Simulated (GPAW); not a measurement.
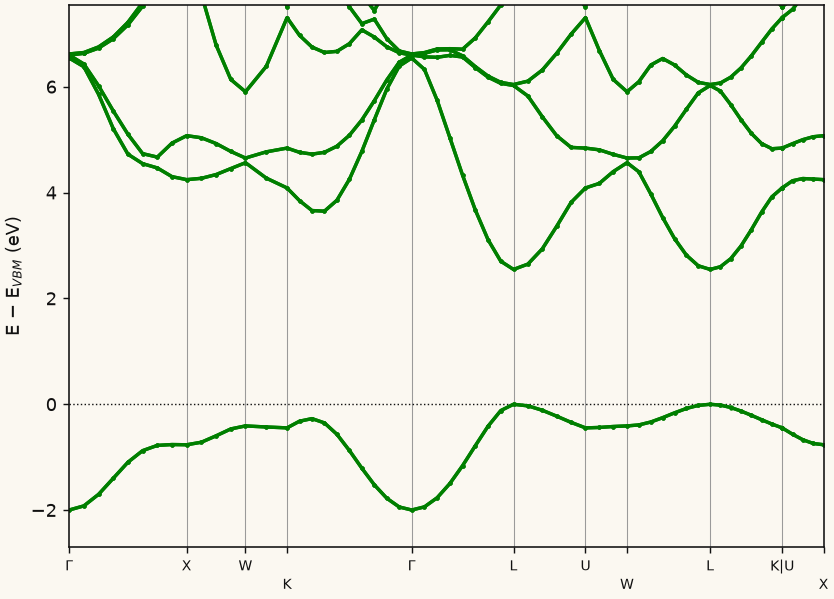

Band structure. Energies are counted from the top of the valence band. The path has few k points, so lines between them are rough.

Which Bravais lattice do the labels of the path belong to?

A face-centred cubic lattice: the path Γ–X–W–K–Γ–L–U–W–L–K|U–X runs through the special points of its Brillouin zone.

System: rocksalt RbH, space group Fm-3m (No. 225), 2 atoms in the primitive cell.

Space group Fm-3m (No. 225). a = 6.037 Å, b = 6.037 Å, c = 6.037 Å, α = 90.00°, β = 90.00°, γ = 90.00°
```tsv
atom	site	symmetry	x	y	z
Rb	4a	m-3m	0.0000	0.0000	0.0000
H	4b	m-3m	0.5000	0.0000	0.0000
```

GPAW 26.7.0; LDA, the program's PAW data sets (release 1.2.1) made for this functional, spin-orbit coupling, no magnetisation, 3×3×3 k mesh, 600 eV cutoff.

Is there a gap? Give its size, its kind and where the band edges lie.

The bands leave a gap. The gap along this path is 2.55 eV and direct: both edges lie at L.

What are the direct gaps at W, L and K?

The direct gaps are 4.97 eV at W, 2.55 eV at L and 4.53 eV at K.

How much do the top valence band and the lowest conduction band disperse along the path?

The top valence band spans 2.0 eV and the lowest conduction band 4.0 eV.

The k mesh is coarse (spacing up to 0.60 Å⁻¹), so the values aren't converged. This program's spin-orbit splittings come out too wide for heavy elements. LDA, GGA and most meta-GGA functionals understate gaps.

Timing: the LDA band structure with spin-orbit coupling behind this (2 atoms in its input) took 53 s of wall time on 4 MPI ranks of Intel Xeon 6975P-C (Granite Rapids). The host was shared with other jobs, which can slow a run.
